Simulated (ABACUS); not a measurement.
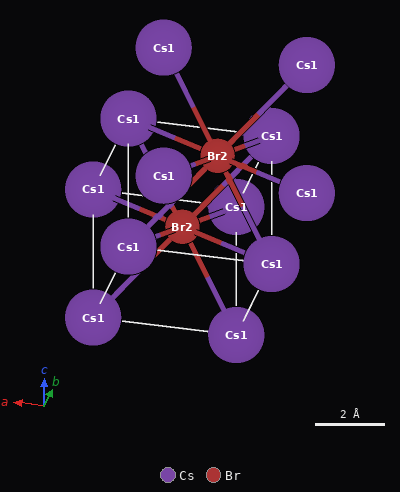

**Figure 1.** The structure as given in the input (ball-and-stick view of the cell of the calculation, repeated 1 × 2 × 1, seen at an oblique angle; atoms are numbered from 1 in the order of the input). An atom can appear more than once, as a periodic image. Near neighbours in the periodic cell (some may lie outside the picture): Cs has 8 Br at 3.75 Å; Br has 8 Cs at 3.75 Å.

Band-structure run of CsBr

System: CsBr (Pm-3m, 2 atoms in the cell).
Method: Kohn-Sham DFT of a periodic cell, r2SCAN, SG15 ONCV 1.2 PBE, no spin polarisation (ABACUS 3.10.1).

The structure derives from a Materials Project entry. It belongs to a series of runs on one base structure; here: bands on the converged density.

### The input
```
INPUT_PARAMETERS
suffix              CsBr
calculation         nscf
basis_type          pw
pseudo_dir          ./
symmetry            -1
dft_functional      MGGA_X_R2SCAN+MGGA_C_R2SCAN
ecutwfc             69.0
pseudo_rcut         7
nspin               1
nbands              18
ks_solver           dav
smearing_method     fd
smearing_sigma      0.00367493
scf_thr             1e-08
scf_nmax            100
mixing_type         broyden
mixing_beta         0.7
mixing_tau          1
init_chg            file
pw_diag_thr         1e-07
out_band            1
kpar                4
```

### File STRU
```
ATOMIC_SPECIES
Cs 132.9055 Cs_ONCV_PBE-1.2.upf
Br 79.9040 Br_ONCV_PBE-1.2.upf

LATTICE_CONSTANT
1.8897261246

LATTICE_VECTORS
4.3256222200 0.0000000000 0.0000000000
0.0000000000 4.3256222200 0.0000000000
0.0000000000 0.0000000000 4.3256222200

ATOMIC_POSITIONS
Direct

Cs
0.0
1
0.0000000000 0.0000000000 0.0000000000 1 1 1

Br
0.0
1
0.5000000000 0.5000000000 0.5000000000 1 1 1
```

### File KPT
```
K_POINTS
8
Line
0.00000000 0.00000000 0.00000000 10 // G
0.00000000 0.50000000 0.00000000 10 // X
0.50000000 0.50000000 0.00000000 10 // M
0.00000000 0.00000000 0.00000000 10 // G
0.50000000 0.50000000 0.50000000 10 // R
0.00000000 0.50000000 0.00000000 1 // X
0.50000000 0.50000000 0.00000000 10 // M
0.50000000 0.50000000 0.50000000 1 // R
```

Run as:
```bash
OMP_NUM_THREADS=1 mpirun -np 4 abacus > log
```

### What the program printed
```
ABACUS v3.10.1

               Atomic-orbital Based Ab-initio Computation at UStc

 ------------------------------------------------------------------------------------

 READING GENERAL INFORMATION
                           global_out_dir = OUT.CsBr/
                           global_in_card = INPUT
                               pseudo_dir = ./
                              orbital_dir =
                                    DSIZE = 4
                                    GSIZE = 1

 READING UNITCELL INFORMATION
                                    ntype = 2
                  lattice constant (Bohr) = 1.88973
              lattice constant (Angstrom) = 1

 READING ATOM TYPE 1
                               atom label = Cs
                      L=0, number of zeta = 1
                      L=1, number of zeta = 1
                      L=2, number of zeta = 1
             number of atom for this type = 1

 READING ATOM TYPE 2
                               atom label = Br
                      L=0, number of zeta = 1
                      L=1, number of zeta = 1
                      L=2, number of zeta = 1
             number of atom for this type = 1

                        TOTAL ATOM NUMBER = 2
DIRECT COORDINATES
    atom                   x                   y                   z     mag                  vx                  vy                  vz
taud_Cs1            0.0000000000        0.0000000000        0.0000000000  0.0000        0.0000000000        0.0000000000        0.0000000000
taud_Br1            0.5000000000        0.5000000000        0.5000000000  0.0000        0.0000000000        0.0000000000        0.0000000000

                          Volume (Bohr^3) = 546.188
                             Volume (A^3) = 80.9367

 Lattice vectors: (Cartesian coordinate: in unit of a_0)
             +4.32562                  +0                  +0
                   +0            +4.32562                  +0
                   +0                  +0            +4.32562
 Reciprocal vectors: (Cartesian coordinate: in unit of 2 pi/a_0)
            +0.231181                  -0                  +0
                   -0           +0.231181                  -0
                   +0                  -0           +0.231181
 The esolver type has been set to : ksdft_pw

                PAO radial cut off (Bohr) = 7

 Read in pseudopotential file is Cs_ONCV_PBE-1.2.upf
                     pseudopotential type = NC
          exchange-correlation functional = PBE
                 nonlocal core correction = 0
                        valence electrons = 9
                                     lmax = 2
                           number of zeta = 0
                     number of projectors = 6
                           L of projector = 0
                           L of projector = 0
                           L of projector = 1
                           L of projector = 1
                           L of projector = 2
                           L of projector = 2
 XC functional updated to : MGGA_X_R2SCAN+MGGA_C_R2SCAN
          exchange-correlation functional = MGGA_X_R2SCAN+MGGA_C_R2SCAN
                PAO radial cut off (Bohr) = 7

 Read in pseudopotential file is Br_ONCV_PBE-1.2.upf
                     pseudopotential type = NC
          exchange-correlation functional = PBE
                 nonlocal core correction = 0
                        valence electrons = 7
                                     lmax = 2
                           number of zeta = 0
                     number of projectors = 6
                           L of projector = 0
                           L of projector = 0
                           L of projector = 1
                           L of projector = 1
                           L of projector = 2
                           L of projector = 2
 XC functional updated to : MGGA_X_R2SCAN+MGGA_C_R2SCAN
          exchange-correlation functional = MGGA_X_R2SCAN+MGGA_C_R2SCAN
     initial pseudo atomic orbital number = 0

 SETUP THE ELECTRONS NUMBER
            electron number of element Cs = 9
      total electron number of element Cs = 9
            electron number of element Br = 7
      total electron number of element Br = 7
            AUTOSET number of electrons:  = 16
                           occupied bands = 8
                                   NBANDS = 18
                                   NLOCAL = 18

%%%%%%%%%%%%%%%%%%%%%%%%%%%%%%%%%%%%%%%%%%%%%%%%%%%%%%%%%%%%%%%%%%%%%%%%%%%%%%%%%%%%%%%%%%%%%%%%%%%%%%%%%%
 Warning: the number of valence electrons in pseudopotential > 1 for Cs: [Xe] 6s1
 Pseudopotentials with additional electrons can yield (more) accurate outcomes, but may be less efficient.
 If you're confident that your chosen pseudopotential is appropriate, you can safely ignore this warning.
%%%%%%%%%%%%%%%%%%%%%%%%%%%%%%%%%%%%%%%%%%%%%%%%%%%%%%%%%%%%%%%%%%%%%%%%%%%%%%%%%%%%%%%%%%%%%%%%%%%%%%%%%%

 SETUP THE PLANE WAVE BASIS
 energy cutoff for charge/potential (unit:Ry) = 276
            fft grid for charge/potential = [ 45, 45, 45 ]
                        fft grid division = [ 1, 1, 1 ]
        big fft grid for charge/potential = [ 45, 45, 45 ]
                                     nbxx = 91125
                                     nrxx = 91125

 SETUP PLANE WAVES FOR CHARGE/POTENTIAL
                    number of plane waves = 42379
                         number of sticks = 1473

 PARALLEL PW FOR CHARGE/POTENTIAL
     PROC   COLUMNS(POT)             PW
        1           1473          42379
 --------------- sum -------------------
        1           1473          42379
                            number of |g| = 392
                                  max |g| = 24.9586
                                  min |g| = 0

----------- Double Check Mixing Parameters Begin ------------
mixing_type: broyden
mixing_beta: 0.7
mixing_gg0: 1
mixing_gg0_min: 0.1
mixing_ndim: 8
----------- Double Check Mixing Parameters End ------------

 SETUP K-POINTS
                                    nspin = 1
                                   nkstot = 62
K-POINTS DIRECT COORDINATES
 KPOINTS    DIRECT_X    DIRECT_Y    DIRECT_Z  WEIGHT
       1  0.00000000  0.00000000  0.00000000  1.0000
       2  0.00000000  0.05000000  0.00000000  1.0000
       3  0.00000000  0.10000000  0.00000000  1.0000
       4  0.00000000  0.15000000  0.00000000  1.0000
       5  0.00000000  0.20000000  0.00000000  1.0000
       6  0.00000000  0.25000000  0.00000000  1.0000
       7  0.00000000  0.30000000  0.00000000  1.0000
       8  0.00000000  0.35000000  0.00000000  1.0000
       9  0.00000000  0.40000000  0.00000000  1.0000
      10  0.00000000  0.45000000  0.00000000  1.0000
      11  0.00000000  0.50000000  0.00000000  1.0000
      12  0.05000000  0.50000000  0.00000000  1.0000
      13  0.10000000  0.50000000  0.00000000  1.0000
      14  0.15000000  0.50000000  0.00000000  1.0000
      15  0.20000000  0.50000000  0.00000000  1.0000
      16  0.25000000  0.50000000  0.00000000  1.0000
      17  0.30000000  0.50000000  0.00000000  1.0000
      18  0.35000000  0.50000000  0.00000000  1.0000
      19  0.40000000  0.50000000  0.00000000  1.0000
      20  0.45000000  0.50000000  0.00000000  1.0000
      21  0.50000000  0.50000000  0.00000000  1.0000
      22  0.45000000  0.45000000  0.00000000  1.0000
      23  0.40000000  0.40000000  0.00000000  1.0000
      24  0.35000000  0.35000000  0.00000000  1.0000
      25  0.30000000  0.30000000  0.00000000  1.0000
      26  0.25000000  0.25000000  0.00000000  1.0000
      27  0.20000000  0.20000000  0.00000000  1.0000
      28  0.15000000  0.15000000  0.00000000  1.0000
      29  0.10000000  0.10000000  0.00000000  1.0000
      30  0.05000000  0.05000000  0.00000000  1.0000
[... 32 further k points ...]

           k-point number in this process = 16
       minimum distributed K point number = 15

[... K-POINTS CARTESIAN COORDINATES: 16 rows ...]

[... K-POINTS DIRECT COORDINATES: 16 rows ...]

 SETUP PLANE WAVES FOR WAVE FUNCTIONS
     energy cutoff for wavefunc (unit:Ry) = 69
              fft grid for wave functions = [ 45, 45, 45 ]
                    number of plane waves = 6187
                         number of sticks = 405

 PARALLEL PW FOR WAVE FUNCTIONS
     PROC   COLUMNS(POT)             PW
        1            405           6187
 --------------- sum -------------------
        1            405           6187

 SETUP NONLOCAL PSEUDOPOTENTIALS IN PLANE WAVE BASIS
 Cs non-local projectors:
 projector 1 L=0
 projector 2 L=0
 projector 3 L=1
 projector 4 L=1
 projector 5 L=2
 projector 6 L=2
 Br non-local projectors:
 projector 1 L=0
 projector 2 L=0
 projector 3 L=1
 projector 4 L=1
 projector 5 L=2
 projector 6 L=2
      TOTAL NUMBER OF NONLOCAL PROJECTORS = 36

 Init Non-Local PseudoPotential table :
 Init Non-Local-Pseudopotential done.

                                     npwx = 5306

 -------------------------------------------
 NONSELF-CONSISTENT
 -------------------------------------------
                                 init_chg = file
 try to read charge from file
 Read in the charge density: OUT.CsBr//CsBr-CHARGE-DENSITY.restart
 try to read kinetic energy density from file
 Read in the kinetic energy density: OUT.CsBr//CsBr-TAU-DENSITY.restart

 PW ALGORITHM --------------- ION=   1  ELEC=   1--------------------------------

 k(1/62) Iter steps (avg)=29 threshold=1e-07

 k(2/62) Iter steps (avg)=46 threshold=1e-07
 k(3/62) Iter steps (avg)=31 threshold=1e-07

 k(4/62) Iter steps (avg)=25 threshold=1e-07
 k(5/62) Iter steps (avg)=23 threshold=1e-07
 k(6/62) Iter steps (avg)=24 threshold=1e-07
 k(7/62) Iter steps (avg)=22 threshold=1e-07
 k(8/62) Iter steps (avg)=22 threshold=1e-07
 k(9/62) Iter steps (avg)=21 threshold=1e-07

 k(10/62) Iter steps (avg)=22 threshold=1e-07
 k(11/62) Iter steps (avg)=24 threshold=1e-07

 k(12/62) Iter steps (avg)=21 threshold=1e-07
 k(13/62) Iter steps (avg)=22 threshold=1e-07
 k(14/62) Iter steps (avg)=23 threshold=1e-07
 k(15/62) Iter steps (avg)=25 threshold=1e-07
 k(16/62) Iter steps (avg)=25 threshold=1e-07
[... levels at 16 k points of this process ...]

 Density error is 0.00000000000
                          Error Threshold = 1.00000000000e-07
----------------------------------------------------------
     Energy           Rydberg                 eV
----------------------------------------------------------
 E_KohnSham     -67.6947840810       -921.0347883811
 E_KS(sigma->0) -67.6947840810       -921.0347883811
 E_Harris       -67.6947840810       -921.0347883811
 E_band         -5.0960545192        -69.3353787797
 E_one_elec     -7.6159344753        -103.6201044583
 E_Hartree      9.1776651742         124.8685407052
 E_xc           -11.7719622087       -160.1657626791
 E_Ewald        -57.4845525712       -782.1174619489
 E_entropy(-TS) 0.0000000000         0.0000000000
 E_descf        0.0000000000         0.0000000000
 E_exx          0.0000000000         0.0000000000
 E_Fermi        0.3516385880         4.7842884340
----------------------------------------------------------

 charge density convergence is achieved
 final etot is -921.03478838 eV
 EFERMI = 4.7842884340 eV

 STATE ENERGY(eV) AND OCCUPATIONS    NSPIN == 1
 1/16 kpoint (Cartesian) = 0.0000 0.0000 0.0000 (5257 pws)
       1       -17.9381      0.0322581
       2       -10.3467      0.0322581
       3       -4.02234      0.0322581
       4       -4.02234      0.0322581
       5       -4.02234      0.0322581
       6        2.55475      0.0322581
       7        2.55475      0.0322581
       8        2.55475      0.0322581
       9        7.59761    1.18154e-26
      10        7.94956    1.03610e-29
      11        7.94956    1.03610e-29
      12        12.2784    2.60428e-67
      13        12.2784    2.60428e-67
      14        12.2784    2.60428e-67
      15        15.2077        0.00000
      16        15.2077        0.00000
      17        17.4393        0.00000
      18        17.4393        0.00000

 2/16 kpoint (Cartesian) = 0.0000 0.011559 0.0000 (5285 pws)
       1       -17.9369      0.0322581
       2       -10.3469      0.0322581
       3       -4.03230      0.0322581
       4       -4.02003      0.0322581
       5       -4.02003      0.0322581
       6        2.51403      0.0322581
       7        2.55039      0.0322581
       8        2.55039      0.0322581
       9        7.66099    3.32579e-27
      10        7.96588    7.47619e-30
      11        8.00683    3.29615e-30
      12        12.2601    3.75257e-67
      13        12.2601    3.75257e-67
      14        12.2917    1.99730e-67
      15        15.0002        0.00000
      16        15.2441        0.00000
      17        17.4379        0.00000
      18        17.4379        0.00000

 3/16 kpoint (Cartesian) = 0.0000 0.023118 0.0000 (5277 pws)
       1       -17.9334      0.0322581
       2       -10.3474      0.0322581
       3       -4.06087      0.0322581
       4       -4.01329      0.0322581
       5       -4.01329      0.0322581
       6        2.40034      0.0322581
       7        2.53768      0.0322581
       8        2.53768      0.0322581
       9        7.84300    8.73000e-29
      10        8.01450    2.82740e-30
      11        8.17475    1.14681e-31
      12        12.2112    9.98030e-67
      13        12.2112    9.98030e-67
      14        12.3310    9.09738e-68
      15        14.5363    6.36128e-87
      16        15.3510        0.00000
      17        16.9686        0.00000
      18        16.9686        0.00000

 4/16 kpoint (Cartesian) = 0.0000 0.034677 0.0000 (5293 pws)
       1       -17.9280      0.0322581
       2       -10.3483      0.0322581
       3       -4.10441      0.0322581
       4       -4.00275      0.0322581
       5       -4.00275      0.0322581
       6        2.23479      0.0322581
       7        2.51771      0.0322581
       8        2.51771      0.0322581
       9        8.09428    5.73337e-31
      10        8.12347    3.19768e-31
      11        8.44172    5.50305e-34
      12        12.1461    3.66886e-66
      13        12.1461    3.66886e-66
      14        12.3948    2.53741e-68
      15        13.9960    3.13611e-82
      16        15.5177        0.00000
      17        16.4205        0.00000
      18        16.4205        0.00000

 5/16 kpoint (Cartesian) = 0.0000 0.046236 0.0000 (5258 pws)
       1       -17.9212      0.0322581
       2       -10.3496      0.0322581
       3       -4.15765      0.0322581
       4       -3.98937      0.0322581
       5       -3.98937      0.0322581
       6        2.04241      0.0322581
       7        2.49227      0.0322581
       8        2.49227      0.0322581
       9        8.20307    6.50777e-32
      10        8.47734    2.69867e-34
      11        8.78971    5.22320e-37
      12        12.0813    1.34120e-65
      13        12.0813    1.34119e-65
      14        12.4804    4.58457e-69
      15        13.4522    1.66143e-77
      16        15.7005        0.00000
      17        15.8963        0.00000
      18        15.8963        0.00000

 6/16 kpoint (Cartesian) = 0.0000 0.057795 0.0000 (5270 pws)
       1       -17.9136      0.0322581
       2       -10.3512      0.0322581
       3       -4.21466      0.0322581
       4       -3.97441      0.0322581
       5       -3.97441      0.0322581
       6        1.84598      0.0322581
       7        2.46371      0.0322581
       8        2.46371      0.0322581
       9        8.33712    4.45808e-33
      10        8.87669    9.17180e-38
      11        9.19719    1.50886e-40
      12        12.0300    3.74412e-65
      13        12.0300    3.74412e-65
      14        12.5831    5.87539e-70
      15        12.9344    5.21695e-73
      16        15.4173        0.00000
      17        15.4173        0.00000
      18        15.7327        0.00000

[... levels at 10 further k points ...]

 --------------------------------------------
 !FINAL_ETOT_IS -921.0347883811303 eV
 --------------------------------------------

 Output bands in file: OUT.CsBr/BANDS_1.dat
```

### Standard output
```
ABACUS v3.10.1

               Atomic-orbital Based Ab-initio Computation at UStc

 dft_functional readin is: MGGA_X_R2SCAN+MGGA_C_R2SCAN
 dft_functional in pseudopot file is: PBE
 Please make sure this is what you need
 dft_functional readin is: MGGA_X_R2SCAN+MGGA_C_R2SCAN
 dft_functional in pseudopot file is: PBE
 Please make sure this is what you need

%%%%%%%%%%%%%%%%%%%%%%%%%%%%%%%%%%%%%%%%%%%%%%%%%%%%%%%%%%%%%%%%%%%%%%%%%%%%%%%%%%%%%%%%%%%%%%%%%%%%%%%%%
 Warning: the number of valence electrons in pseudopotential > 1 for Cs: [Xe] 6s1
 Pseudopotentials with additional electrons can yield (more) accurate outcomes, but may be less efficient.
 If you're confident that your chosen pseudopotential is appropriate, you can safely ignore this warning.
%%%%%%%%%%%%%%%%%%%%%%%%%%%%%%%%%%%%%%%%%%%%%%%%%%%%%%%%%%%%%%%%%%%%%%%%%%%%%%%%%%%%%%%%%%%%%%%%%%%%%%%%%

 UNIFORM GRID DIM        : 45 * 45 * 45
 UNIFORM GRID DIM(BIG)   : 45 * 45 * 45
func,idMGGA_X_R2SCAN 497
func,idMGGA_C_R2SCAN 498
 ---------------------------------------------------------
 ---------------------------------------------------------
 SPIN    KPOINTS         PROCESSORS  THREADS
 1       62              4           4
 ---------------------------------------------------------
 Use plane wave basis
 ---------------------------------------------------------
 ELEMENT NATOM       XC
 Cs      1
 Br      1
 ---------------------------------------------------------
 Initial plane wave basis and FFT box
 ---------------------------------------------------------
 -------------------------------------------
 NONSELF-CONSISTENT :
 -------------------------------------------
 START CHARGE      : file
 ITER       ETOT/eV          EDIFF/eV         DRHO         DKIN     TIME/s
 DA1     -9.21034788e+02   0.00000000e+00   0.0000e+00   0.0000e+00  24.51
```

### Summary

```tsv
quantity	value
outcome	converged
space group (tolerance 0.01 Å)	Pm-3m (221)
electrons treated	16
gap on the band path	5.04 eV
hardware	4 threads of Intel Xeon (Granite Rapids), 32 GiB of memory available, shared host
wall time	25 s (CPU time 100 s)
peak memory	0.48 GiB
```
